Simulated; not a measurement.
**KCrCl$_{3}$: densities and their changes**

Space group P4mm; spin-polarised. It comes out metallic at this level (no Hubbard term), which in such compounds can be an artefact. Net moment 4.0 μB in the 5-atom cell of the calculation; other magnetic orders weren't tried. r2SCAN tends to overestimate the moments of metals. The cell comes from a database of computed structures, not from a measurement.

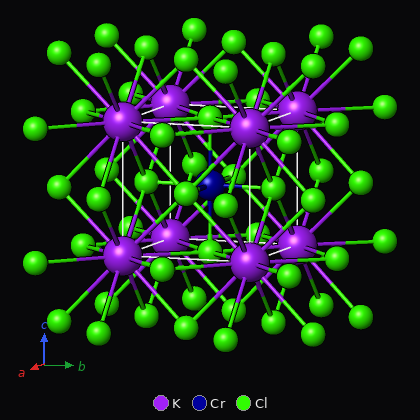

The conventional cell.

```
K Cr Cl
1.0
     4.97792    0.00000    0.00000
     0.00000    4.97792    0.00000
     0.00000    0.00000    4.97062
K Cr Cl
1 1 3
Direct
  0.00000 0.00000 0.99676
  0.50000 0.50000 0.48507
  0.50000 0.00000 0.48536
  0.50000 0.50000 0.98504
  0.00000 0.50000 0.48536
```

Method: DFT r2SCAN, scalar-relativistic, plane waves, PAW.

Core electrons are frozen (PAW), so the maps are meaningful between the atoms, not at the nuclei.

## 1. Bonding charge

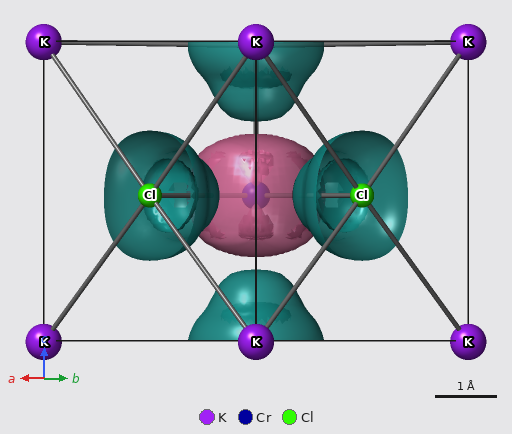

Density of the crystal less the sum of free-atom densities: teal surfaces at +0.03 and pink ones at −0.03 e/Å³, in the conventional cell seen along [110] (the regions close to the nuclei are left out). Cores are masked to 1.0 Å (K), 0.9 Å (Cr) and 0.7 Å (Cl).

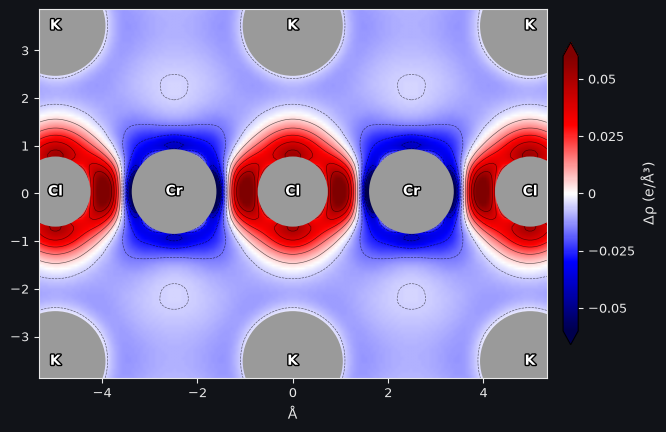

Also shown: a map on the (011) plane of the conventional cell, with grey discs over the atomic cores.

**What does the deformation density say about the bonding?**

Cl–Cr (2.49 Å): Δρ is +0.04 e/Å³ at the midpoint.
- Cl–K (3.48 Å): Δρ is about zero at the midpoint, so little or no bond charge builds up halfway.
- Over the whole cell, outside the masked cores, the largest gain, 0.07 e/Å³, lies 1.0 Å from a chlorine nucleus and 1.5 Å from a chromium one, and the largest loss lies at the edge of the masked core of Cr.
- The rearranged charge, half the integral of |Δρ|, is about 0.18 e an atom.
- Bader charges: K +0.90, Cr +1.38 and Cl −0.76 e.

## 2. One group of states

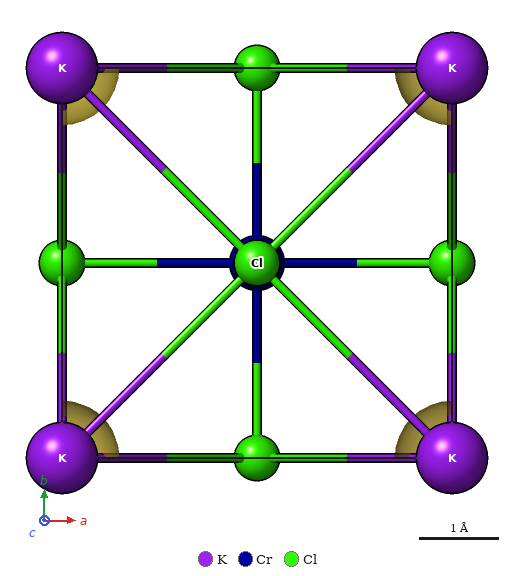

Density of the Kohn–Sham states from −14.44 to −14.31 eV about the Fermi level (a separate group of bands (semicore or deep states)), scaled to one electron a cell: yellow surface at 0.2 1/Å³, in the conventional cell seen along the c axis.

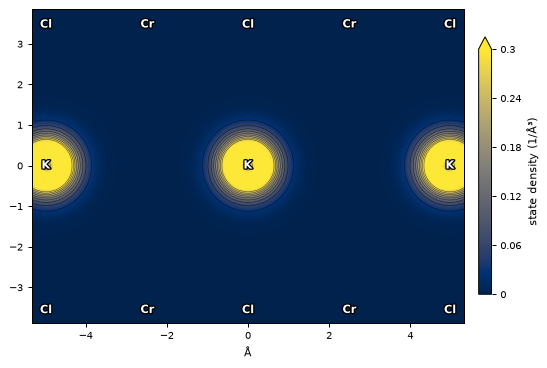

Second picture: a map on the (011̄) plane of the conventional cell.

**Which atoms and orbitals make up these states?**

Löwdin projections on the PAW files' atomic orbitals give K 3p (over 95 %).
- In space (atomic cells sized by Bader volumes) the density divides as K over 95 %, Cl little and Cr little.
- It nearly vanishes midway along the shortest Cl–Cr contact.
- It nearly vanishes midway along the shortest Cl–K contact.
- The group holds 6 electrons when full, in the cell of the calculation (5 atoms).
- Little of the density lies between the atoms' surroundings.

## 3. Taking out a sublattice

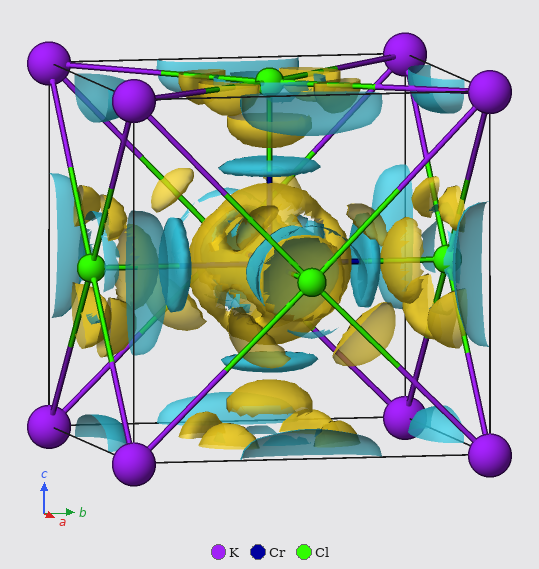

Density of the crystal less the densities of its K sublattice and of the rest (Cr and Cl), each computed alone with the atoms in place (the rest with spin, the K sublattice without): yellow surfaces at +0.006 and cyan ones at −0.006 e/Å³, in the conventional cell seen slightly off an axis (the regions close to the nuclei are left out). Cores are masked to 1.0 Å (K), 0.9 Å (Cr) and 0.7 Å (Cl).

**What does the difference density show?**

Over the whole cell, outside the masked cores, the largest gain lies at the edge of the masked core of Cr, and the largest loss, 0.009 e/Å³, lies 1.1 Å from a chlorine nucleus and 1.3 Å from a chromium one. About 0.3 e is rearranged for each K atom. By Bader's partition K carries +0.90 e, so it gives electrons to the rest.

**What is E(crystal) − E(K sublattice) − E(rest) for each K atom?**

E(crystal) − E(K sublattice) − E(rest) is −4.7 eV for each K atom (negative: bound). The references are the frozen sublattices, not the elements, so this isn't a formation energy. A moment in a sublattice run without spin would make it less negative.

## 4. Change of volume

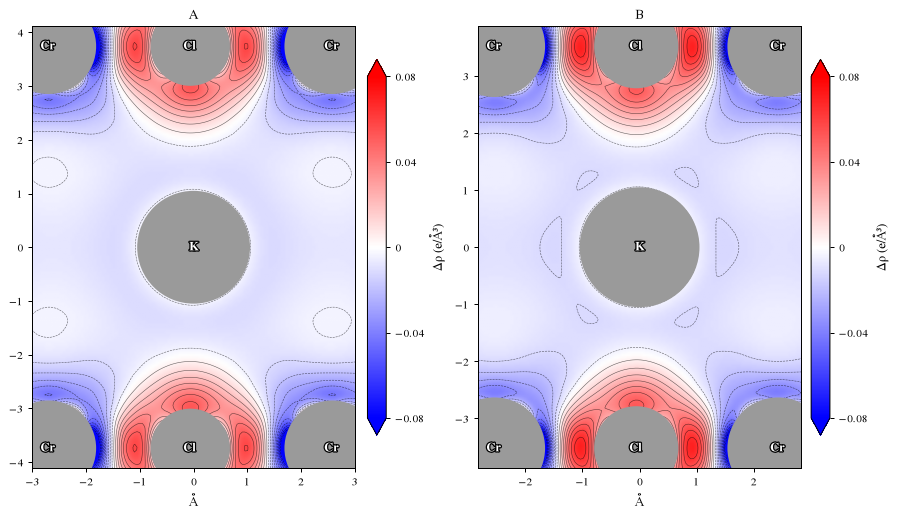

KCrCl$_{3}$: deformation density on the (11̄0) plane of the conventional cell at two volumes, with the same fractional coordinates and one colour scale. Grey discs cover the cores.

**How do the two volumes compare, and how does the bonding charge respond?**

A is the larger cell: A has 120 % of the volume of B. From B to A, Cl–Cr goes from 2.49 to 2.64 Å, and Δρ at its midpoint from +0.04 to +0.03 e/Å³. From B to A, Cl–K goes from 3.48 to 3.70 Å, and Δρ at its midpoint stays at about zero. The pressure is −0.9 GPa in B and −5.2 GPa in A. Bader charges in B: K +0.90, Cr +1.38 and Cl −0.76 e; in A: K +0.92, Cr +1.40 and Cl −0.77 e. The rearranged charge is 0.18 e an atom in B and 0.20 e in A. The net moment is 4.00 μB a cell in B and 4.00 μB in A.

## 5. Putting it together

The two pressures give a mean stiffness −ΔP/Δln V of about 24 GPa over this range, with the atoms held at their fractional positions.

Run times: 2.6 min (base cell), 54 s (state densities), 2.3 min (the rest), 10 s (sublattice K) and 2.6 min (scaled cell), on 2 threads of Arm Neoverse N1 (shared host).
